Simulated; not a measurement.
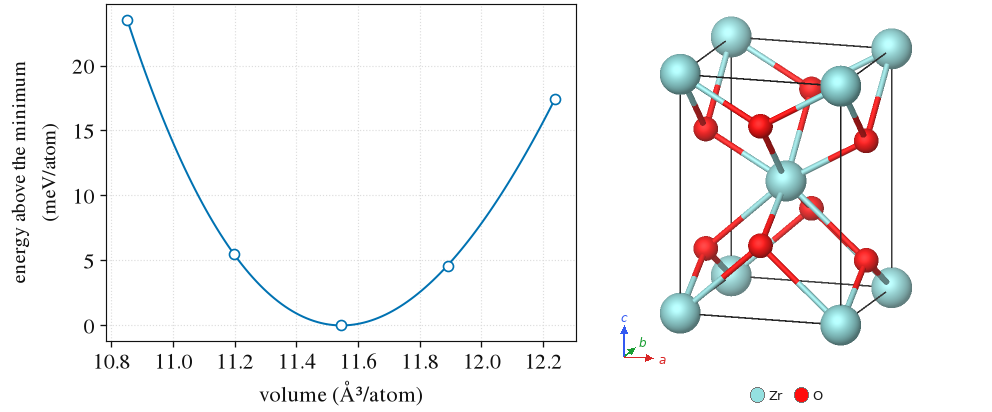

Plotted: energy above the minimum against volume for ZrO₂, space group P4_2/nmc (No. 137). The conventional cell is drawn beside the plot.

The given structure:
```cif
data_structure
_symmetry_space_group_name_H-M 'P 1'
_symmetry_Int_Tables_number 1
_cell_length_a 3.6211
_cell_length_b 3.6211
_cell_length_c 5.2825
_cell_angle_alpha 90.000
_cell_angle_beta 90.000
_cell_angle_gamma 90.000
_cell_volume 69.26
loop_
_atom_site_label
_atom_site_type_symbol
_atom_site_fract_x
_atom_site_fract_y
_atom_site_fract_z
_atom_site_occupancy
Zr1 Zr 0.00000 0.00000 0.00000 1
Zr2 Zr 0.50000 0.50000 0.50000 1
O1 O 0.00000 0.50000 0.19279 1
O2 O 0.00000 0.50000 0.69279 1
O3 O 0.50000 0.00000 0.30721 1
O4 O 0.50000 0.00000 0.80721 1
```

How it was computed, with an electronic-structure code: third-order Birch-Murnaghan fit to density functional energies at scaled volumes of the given relaxed cell, shape and atoms relaxed at each volume (as far as symmetry leaves them free); energies count from the fitted minimum; plane waves with PAW datasets, Γ-centred k mesh. Level: PBE, no spin polarisation.

- wave cutoff: 420 eV
- k mesh: 6×6×6
- occupations: Gaussian
- smearing width: 0.02 eV

From this curve and the settings, what does the calculation give for the pressure and gap on the k mesh at the same points?

The pressure falls from 11.66 GPa at volume 10.851 Å³/atom to −7.48 GPa at 12.237 Å³/atom, and changes sign near 11.54 Å³/atom. The gap on the k mesh stays open and runs from 4.060 eV at volume 10.851 Å³/atom to 4.041 eV at 12.237 Å³/atom, with its largest value, 4.076 eV, at 11.198 Å³/atom.

| volume (Å³/atom) | pressure (GPa) | gap on the k mesh (eV) |
| --- | --- | --- |
| 10.851 | 11.66 | 4.060 |
| 11.198 | 5.25 | 4.076 |
| 11.544 | 0.01 | 4.055 |
| 11.890 | −4.18 | 4.043 |
| 12.237 | −7.48 | 4.041 |

Wall times with 6 atoms in the input, where recorded: PBE fixed-volume relaxation (4 runs), 19 to 32 s each; PBE cell relaxation, 34 s. They ran on one thread of Arm Neoverse V2. Launch command: `dft run input.yaml --threads 1 --pin off --max-ram 2560MiB --backend cpu --events-out ev --progress --plain --runs-dir out`. The times give a sense of scale, and aren't a controlled comparison. The hosts were shared with other jobs. The program was a development build.
